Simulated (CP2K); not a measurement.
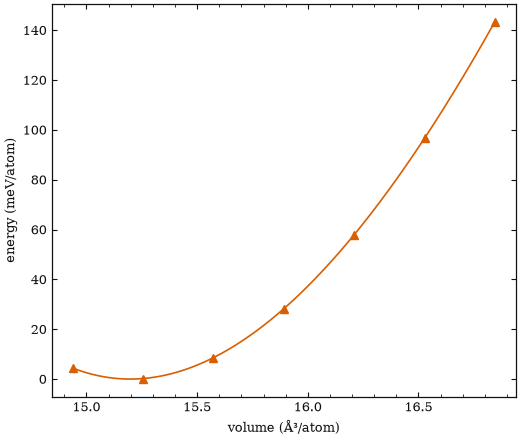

The picture above shows the energy against volume.

How it was computed, with CP2K 2026.2: DFT in Gaussian orbitals with a plane-wave density, no spin polarisation; energies at scaled volumes of the given cell, shape and fractions fixed, counted from the fit's minimum, third-order Birch-Murnaghan fit. Level: LDA.

### For which of these solids was it computed?
A. GaSb, F-43m (No. 216)
B. Mo, Im-3m (No. 229)
C. InPd, Pm-3m (No. 221)

B, Mo: energy from 0 meV/atom to 143 meV/atom, V0 15.2 Å³/atom, B0 309 GPa. The others give: InPd, energy from 0 meV/atom to 101 meV/atom, V0 16.52 Å³/atom, B0 170 GPa; GaSb, energy from 0.19 meV/atom to 36.89 meV/atom, V0 27.67 Å³/atom, B0 54.3 GPa.

For InPd, limits of the calculation: the fit and the printed pressures may not fully agree, or the minimum may lie near the end of the range.

Cost: 3 timed runs behind this (LDA equation of state) took 2.5 to 16 min of wall time each, on one thread of various Arm Neoverse and Intel Xeon processors. The hosts were shared with other jobs, which can slow a run.
